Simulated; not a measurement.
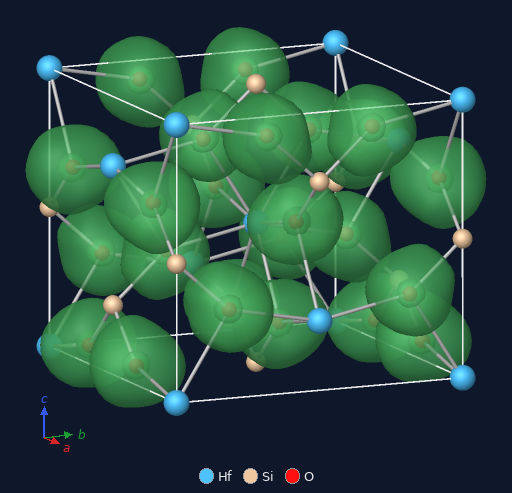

HfSiO₄. Isosurface of the ELF at 0.6 (green), seen slightly off an axis. Only the valence region is drawn (cores and ρ < 0.01 e/Å³ removed). Sticks mark near contacts.

Space group I4₁/amd; started from the measured structure prototype, which need not be the ambient phase.

Theory: DFT, PBEsol, plane waves, PAW.

In a PAW calculation such maps are meaningful between the atoms, not at the nuclei.

Where are the electrons localised?

Answer. The ELF exceeds this value in 16 regions on O in which the atom's valence shell and bonds are merged, counted in one cell of 24 atoms. Regions shared between cells count once. Profiles from the grid: Si–O (1.63 Å): the ELF peaks at about 0.85 between the atoms; a polar covalent bond. Hf–O (2.11 Å): the ELF peaks at about 0.85 in the valence shell of O, 0.6 Å from its nucleus, and drops to about 0.15 between the two atoms (no localised pair shows between them).

Run time: the PBEsol relaxation behind this (12 atoms in its input) took 44 s (wall time) on 4 threads of Arm Neoverse V1, with a peak memory of 0.67 GiB. The host was shared, so the time is rough. The program was a development build.
